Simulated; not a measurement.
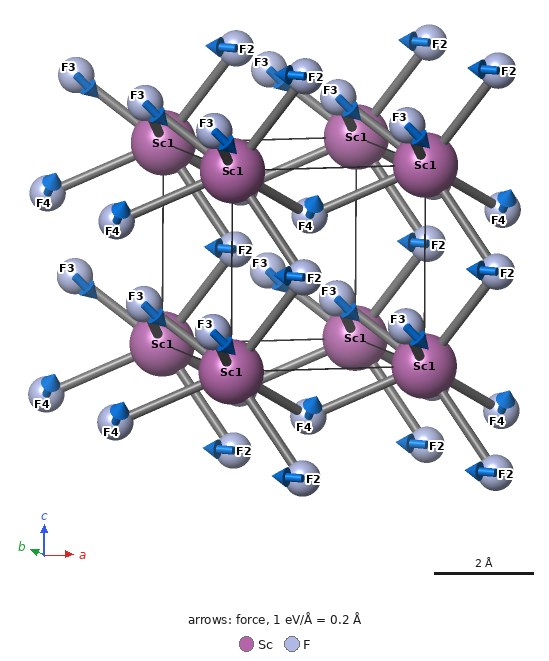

Starting geometry of a crystal of ScF3 (set up in R32) with the computed forces as blue arrows. Style: ball-and-stick. Shown: the cell of the calculation, slightly off an axis.

The run lets the atoms move in a fixed cell, from this start: strain = 0.04. The cell is held at a strain of 4.0 % (one member of a series).

Method: Kohn-Sham DFT of a periodic cell, PBE, built-in PAW.

The input:
```yaml
crystal:
  lattice:
    - [2.9467527462, 1.7013084913, 2.3392637567]
    - [-2.9467527462, 1.7013084913, 2.3392637567]
    - [0.0, -3.4026169824, 2.3392637567]
  atoms:
    - { symbol: Sc, position: [0.0, 0.0, 0.0] }
    - { symbol: F, position: [0.275, 0.725, 0.5] }
    - { symbol: F, position: [0.725, 0.5, 0.275] }
    - { symbol: F, position: [0.5, 0.275, 0.725] }
hamiltonian:
  xc: pbe
  pseudopotentials: { kind: paw }
kpoints:
  mp_grid: { grid: [5, 5, 5] }
scf:
  occupations: { method: fermi_dirac, width: 0.05 }
output:
  forces: true
  stress: true
  eigenvalues: true
relax:
  f_tol: 0.01
  max_steps: 40
```

Command:
```bash
dft run input.yaml --threads 2 --pin off --max-ram 5632MiB --backend cpu --events-out ev --progress --plain --runs-dir out
```

Is this structure relaxed? If not, where do the atoms go?

Answer. It isn't relaxed: the largest force vector, on F atoms, is 3.51 eV/Å. The atoms end up moving mostly along the starting forces (cosine between the two patterns 1.00). The largest moves, 1.62 Å, are those of F2, F3 and F4. F3 goes along [1 0 −1]. Sc stays in place. The cell stays as it was. Some distances before and after: Sc1–F2 2.625 → 2.065 Å. Bond angles that change, for instance: Sc1–F3–Sc1 103.7° → 179.9°, F2–Sc1–F2 103.7° → 179.9°, F2–Sc1–F3 150.7° → 89.0°. The space group (tolerance 0.01 Å) goes from R32 (No. 155) to R-3m (No. 166). The energy falls by 1860 meV per atom in 9 accepted moves (10 points after the start). The largest force component goes from 3.5 to 0.0044 eV/Å. 1 step only repeated the SCF at the same geometry.

The PBE relaxation behind this (4 atoms in its input) took 17 s of wall time on 2 threads of Intel Xeon at 2.7 GHz, with a peak memory of 0.39 GiB. The host was shared with other jobs. The program was a development build.
